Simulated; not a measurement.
## What a change does: single-point calculation on Ti₂O

System: Ti₂O (3 atoms in the cell).
Method of run A: Kohn-Sham DFT of a periodic cell, HSE06 form with a typed share of exact exchange, built-in PAW, no spin polarisation.

The structure derives from an entry of the Crystallography Open Database. Text and figures count atoms from 1; the logs count them from 0 in places.

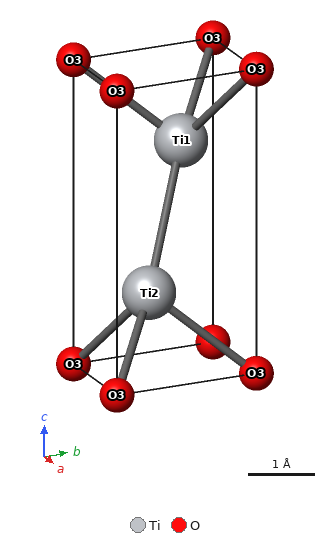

Figure 1. The input geometry (ball-and-stick view of the cell of the calculation, seen slightly off an axis; atoms are numbered from 1 in the order of the input). An atom can appear more than once, as a periodic image.

**Input file, run A**
```yaml
crystal:
  lattice:
    - [2.9194, 0.0, 0.0]
    - [-1.4597, 2.5282745638, 0.0]
    - [0.0, 0.0, 4.713]
  atoms:
    - { symbol: Ti, position: [0.3333333333, 0.6666666667, 0.72126] }
    - { symbol: Ti, position: [0.6666666667, 0.3333333333, 0.27874] }
    - { symbol: O, position: [0.0, 0.0, 0.0] }
hamiltonian:
  xc: { exchange: pbe, correlation: pbe, exx: { coeff: 0.05, omega: 0.2 } }
  pseudopotentials: { kind: paw }
kpoints:
  mp_grid: { grid: [5, 5, 3] }
scf:
  occupations: { method: fermi_dirac, width: 0.05 }
output:
  forces: true
  stress: true
  eigenvalues: true
```

Command:
```bash
dft run input.yaml --threads 2 --pin off --max-ram 5632MiB --backend cpu --events-out ev --progress --plain --runs-dir out
```

Hardware: 2 threads of Intel Xeon (Granite Rapids), 12 GiB of memory available, shared host.

**Output, shortened to warnings, some set-up lines, iterations and results (run A)**
```
Warning: output.stress: scf.convergence.dr2_threshold = 1e-7 eV (the SCF's general default) is looser than the 3e-10 eV advised for a printed stress (1e-10 eV for each atom of the cell: 3). What an SCF threshold leaves in a stress goes as its square root, and in the free energy as the threshold itself, and one threshold admits the most on a small cell: of the crystals measured, under no hybrid …
Warning: output.stress: scf.exx.energy_threshold = 1e-6 eV is looser than the 3e-8 eV advised for a stress under a hybrid functional (1e-8 eV for each atom of the cell: 3). Every SCF of the exchange loop can meet its threshold on dr2 while the loop round them stops early: no threshold on dr2 bounds what that leaves in the stress. Set scf.exx.energy_threshold to 3e-8 eV or tighter. The threshold …
Basis set: ecut = 420 eV, 687 PW (Γ), exchange–correlation on 40×40×64 points (8 copies of the dense FFT grid, shifted against one another)
Symmetry: 12 space group operations
k-points: 12 of 75
Initial density: superposition of atomic densities (neutral atoms: chi_scale 0, normalization atom), corrected by the library's trained network
[...]
SCF iter   1: F=—  HF=-5569.573101 eV  |F-HF|=—  |Δ(HF+E_count)|=         —  Δρ=7.75e-3  dr2=2.38e-2  ethr=1.77e-3  ⟨swp⟩=4.8  Hψ=905  notcnv=0
SCF iter   2: F=—  HF=-5569.568853 eV  |F-HF|=—  |Δ(HF+E_count)|=   4.25e-3  Δρ=3.58e-3  dr2=2.63e-3  ethr=7.92e-5  ⟨swp⟩=3.6  Hψ=614  notcnv=0
SCF iter   3: F=—  HF=-5569.568646 eV  |F-HF|=—  |Δ(HF+E_count)|=   2.07e-4  Δρ=1.65e-3  dr2=4.11e-4  ethr=8.75e-6  ⟨swp⟩=3.2  Hψ=495  notcnv=0
SCF iter   4: F=—  HF=-5569.568741 eV  |F-HF|=—  |Δ(HF+E_count)|=   9.54e-5  Δρ=7.19e-4  dr2=9.44e-5  ethr=1.37e-6  ⟨swp⟩=2.2  Hψ=415  notcnv=0
SCF iter   5: F=—  HF=-5569.568757 eV  |F-HF|=—  |Δ(HF+E_count)|=   1.52e-5  Δρ=1.52e-4  dr2=4.20e-6  ethr=1.56e-8  ⟨swp⟩=4.6  Hψ=1032  notcnv=0
[... 13 lines ...]
SCF iter   1: F=—  HF=-5569.274488 eV  |F-HF|=—  |Δ(HF+E_count)|=         —  Δρ=6.36e-6  dr2=1.15e-8  ethr=2.84e-9  ⟨swp⟩=7.0  Hψ=729  notcnv=0
SCF iter   2: F=—  HF=-5569.274488 eV  |F-HF|=—  |Δ(HF+E_count)|=   2.49e-9  Δρ=2.45e-6  dr2=7.79e-10  ethr=3.79e-11  ⟨swp⟩=3.6  Hψ=573  notcnv=0
SCF iter   3: F=—  HF=-5569.274488 eV  |F-HF|=—  |Δ(HF+E_count)|=  7.09e-11  Δρ=1.12e-6  dr2=1.98e-10  ethr=2.03e-12  ⟨swp⟩=3.5  Hψ=495  notcnv=0
SCF iter   4: F=-5569.274488 eV  HF=-5569.274488 eV  |F-HF|=5.46e-12  |Δ(HF+E_count)|=   2.75e-9  Δρ=3.44e-7  dr2=1.94e-11  ethr=1.00e-12  ⟨swp⟩=4.8  Hψ=495  notcnv=0
SCF 3 converged in 4 iterations: F = -5569.274488 eV  dr2 = 1.94e-11
  Residual-converged pass: ⟨swp⟩=3.0  Hψ=528  notcnv=0  max |occ|·‖R‖ = 2.5e-7 eV (tolerance 2.7e-7 eV)  dr2=1.90e-11  dr2_onsite=5.39e-12  max |Δocc| = 3.5e-13
hybrid outer 2: dexx = +3.069e-9 eV, tail = 5.31e-11 eV, Δε = 9.31e-5 eV (about 1.57e-6 eV left of the loop's levels), ΔF = 6.48e-4 eV/Å (tail 6.08e-5)
hybrid SCF converged: 2 outer / 12 inner (+8 warm-up), last move |dexx| = 3.07e-9 eV, tail = 5.31e-11 eV
Stability not checked: this state was not tested for a lower state beside it, because the functional holds exact exchange (a hybrid, or Hartree-Fock), whose exchange loop this test does not read (fock_operator; see scf.lower_state_search)
Free energy (F): -5569.274488 eV
Frozen-core exchange: fock
Harris-Foulkes:  -5569.274488 eV  (|F-HF|=5.46e-12)
Internal energy: -5569.266897 eV  (E = F + TS)
E sigma→0 (E₀):  -5569.270693 eV
Entropy (-TS):   -0.007591 eV (-2.530 meV/atom)
Fermi energy:    16.074195 eV
--- Per-component energies (eV) ---
  E_band       = -250.346187
  E_kinetic    = 726.893527
  E_local      = -1662.659270  (includes V_loc(G=0)·N_el)
  E_nonlocal   = 61.654998
  E_hartree    = 677.814864
  E_xc         = -261.240128
  E_vxc        = -328.524908  (∫ρ·V_xc dr)
  E_exx        = -19.841917  (= α·E_x^exact, valence–valence)
  E_paw        = -2243.461180  (= ΣΔE_a)
  E_vpaw       = -363.658976  (= ΣTr[D̂ρ^β])
  E_aug_tail   = 0.002639  (compensation charges beyond the density's cutoff)
  E_ewald      = -2848.355238
  E_core_change = -0.075193  (= ΣΔE_core)
  E_smearing   = -0.007591  (= −TS)
  E_closure    = -0.000000  (closes the sum)
  Σ components = -5569.274488   (vs F -5569.274488, Δ=0.00e0)
--- Forces (eV/Å), atoms counted from 1 ---
  atom   1  Ti     0.00000000    -0.00000000     1.04206376
  atom   2  Ti    -0.00000000     0.00000000    -1.04206376
  atom   3  O      0.00000000    -0.00000000     0.00000000
  max |Σ_I F_I| component: 6.57e-31 eV/Å
--- Stress (GPa, compression-positive) ---
        8.152964       0.000000      -0.000000
        0.000000       8.152964       0.000000
       -0.000000       0.000000      16.056117
  P = ⅓ Tr σ = 10.7873 GPa (107.873 kbar)
```

Run B used a changed input.

**The two runs side by side**

| quantity | run A | run B |
| --- | --- | --- |
| outcome | converged | converged |
| free energy per atom (eV) | −1856.4248 | −1856.1675 |
| energy per atom, smearing taken to zero (eV) | −1856.4236 | −1856.1665 |
| gap on the mesh (eV) | 0.00 | 0.00 |
| pressure (GPa) | 10.79 | 7.20 |
| largest force (eV/Å) | 1.042 | 0.903 |
| SCF iterations | 20 | 21 |
| irreducible k-points | 12 | 12 |
| plane waves at Γ | 687 | 687 |
| wall time (shared host) | 9.7 s | 12 s |

Which change of the input explains these differences?

The change (lines with − go, lines with + come):
```diff
-  xc: { exchange: pbe, correlation: pbe, exx: { coeff: 0.05, omega: 0.2 } }
+  xc: { exchange: pbe, correlation: pbe, exx: { coeff: 0.2, omega: 0.2 } }
```

The total energies belong to different methods, so their difference says nothing on which is more stable or more accurate. The pressure goes from 10.79 to 7.20 GPa. The largest force goes from 1.042 to 0.903 eV/Å. The SCF takes 21 iterations against 20.

**Output, shortened to warnings, some set-up lines, iterations and results (run B)**
```
Warning: output.stress: scf.convergence.dr2_threshold = 1e-7 eV (the SCF's general default) is looser than the 3e-10 eV advised for a printed stress (1e-10 eV for each atom of the cell: 3). What an SCF threshold leaves in a stress goes as its square root, and in the free energy as the threshold itself, and one threshold admits the most on a small cell: of the crystals measured, under no hybrid …
Warning: output.stress: scf.exx.energy_threshold = 1e-6 eV is looser than the 3e-8 eV advised for a stress under a hybrid functional (1e-8 eV for each atom of the cell: 3). Every SCF of the exchange loop can meet its threshold on dr2 while the loop round them stops early: no threshold on dr2 bounds what that leaves in the stress. Set scf.exx.energy_threshold to 3e-8 eV or tighter. The threshold …
Basis set: ecut = 420 eV, 687 PW (Γ), exchange–correlation on 40×40×64 points (8 copies of the dense FFT grid, shifted against one another)
Symmetry: 12 space group operations
k-points: 12 of 75
Initial density: superposition of atomic densities (neutral atoms: chi_scale 0, normalization atom), corrected by the library's trained network
[...]
SCF iter   1: F=—  HF=-5569.576049 eV  |F-HF|=—  |Δ(HF+E_count)|=         —  Δρ=7.82e-3  dr2=2.42e-2  ethr=1.77e-3  ⟨swp⟩=4.8  Hψ=906  notcnv=0
SCF iter   2: F=—  HF=-5569.571728 eV  |F-HF|=—  |Δ(HF+E_count)|=   4.32e-3  Δρ=3.60e-3  dr2=2.74e-3  ethr=8.06e-5  ⟨swp⟩=3.6  Hψ=615  notcnv=0
SCF iter   3: F=—  HF=-5569.571461 eV  |F-HF|=—  |Δ(HF+E_count)|=   2.67e-4  Δρ=1.68e-3  dr2=4.28e-4  ethr=9.14e-6  ⟨swp⟩=3.4  Hψ=504  notcnv=0
SCF iter   4: F=—  HF=-5569.571558 eV  |F-HF|=—  |Δ(HF+E_count)|=   9.71e-5  Δρ=7.34e-4  dr2=9.75e-5  ethr=1.43e-6  ⟨swp⟩=2.2  Hψ=416  notcnv=0
SCF iter   5: F=—  HF=-5569.571574 eV  |F-HF|=—  |Δ(HF+E_count)|=   1.56e-5  Δρ=1.55e-4  dr2=4.31e-6  ethr=1.55e-8  ⟨swp⟩=4.6  Hψ=1013  notcnv=0
[... 15 lines ...]
SCF iter   5: F=-5568.502629 eV  HF=-5568.502629 eV  |F-HF|=8.83e-10  |Δ(HF+E_count)|=   3.36e-9  Δρ=2.67e-6  dr2=1.21e-9  ethr=3.33e-11  ⟨swp⟩=5.4  Hψ=696  notcnv=0
SCF 3 converged in 5 iterations: F = -5568.502629 eV  dr2 = 1.21e-9
SCF iter   1: F=—  HF=-5568.502629 eV  |F-HF|=—  |Δ(HF+E_count)|=         —  Δρ=4.14e-6  dr2=3.33e-9  ethr=3.57e-10  ⟨swp⟩=7.8  Hψ=712  notcnv=0
SCF iter   2: F=-5568.502629 eV  HF=-5568.502629 eV  |F-HF|=3.08e-10  |Δ(HF+E_count)|=   4.27e-9  Δρ=2.24e-6  dr2=6.33e-10  ethr=1.04e-11  ⟨swp⟩=5.0  Hψ=651  notcnv=0  defer=5
SCF 4 converged in 2 iterations: F = -5568.502629 eV  dr2 = 6.33e-10
  Residual-converged pass: ⟨swp⟩=3.2  Hψ=538  notcnv=0  max |occ|·‖R‖ = 2.6e-7 eV (tolerance 2.7e-7 eV)  dr2=6.35e-10  dr2_onsite=2.54e-10  max |Δocc| = 6.7e-15
hybrid outer 3: dexx = +8.190e-9 eV, tail = 1.80e-9 eV, Δε = 6.27e-5 eV (about 1.60e-5 eV left of the loop's levels), ΔF = 5.43e-5 eV/Å (tail 2.24e-4)
hybrid SCF converged: 3 outer / 13 inner (+8 warm-up), last move |dexx| = 8.19e-9 eV, tail = 1.80e-9 eV
Stability not checked: this state was not tested for a lower state beside it, because the functional holds exact exchange (a hybrid, or Hartree-Fock), whose exchange loop this test does not read (fock_operator; see scf.lower_state_search)
Free energy (F): -5568.502629 eV
Frozen-core exchange: fock
Harris-Foulkes:  -5568.502629 eV  (|F-HF|=3.08e-10)
Internal energy: -5568.496435 eV  (E = F + TS)
E sigma→0 (E₀):  -5568.499532 eV
Entropy (-TS):   -0.006194 eV (-2.065 meV/atom)
Fermi energy:    16.249249 eV
--- Per-component energies (eV) ---
  E_band       = -294.509636
  E_kinetic    = 726.934713
  E_local      = -1652.477488  (includes V_loc(G=0)·N_el)
  E_nonlocal   = 57.484959
  E_hartree    = 671.065724
  E_xc         = -229.641819
  E_vxc        = -287.227967  (∫ρ·V_xc dr)
  E_exx        = -79.384062  (= α·E_x^exact, valence–valence)
  E_paw        = -2213.828302  (= ΣΔE_a)
  E_vpaw       = -322.590443  (= ΣTr[D̂ρ^β])
  E_aug_tail   = 0.002627  (compensation charges beyond the density's cutoff)
  E_ewald      = -2848.355238
  E_core_change = -0.297549  (= ΣΔE_core)
  E_smearing   = -0.006194  (= −TS)
  E_closure    = 0.000001  (closes the sum)
  Σ components = -5568.502629   (vs F -5568.502629, Δ=0.00e0)
--- Forces (eV/Å), atoms counted from 1 ---
  atom   1  Ti     0.00000000    -0.00000000     0.90313670
  atom   2  Ti    -0.00000000     0.00000000    -0.90313670
  atom   3  O      0.00000000     0.00000000     0.00000000
  max |Σ_I F_I| component: 2.10e-30 eV/Å
--- Stress (GPa, compression-positive) ---
        4.289809       0.000000      -0.000000
       -0.000000       4.289809      -0.000000
       -0.000000       0.000000      13.009848
  P = ⅓ Tr σ = 7.1965 GPa (71.965 kbar)
```

For both runs: Warnings: the exchange loop's threshold is looser than advised for the stress; the SCF threshold is looser than advised for the printed stress. The k-point mesh is coarse for a cell of this size, so the results may not be converged.
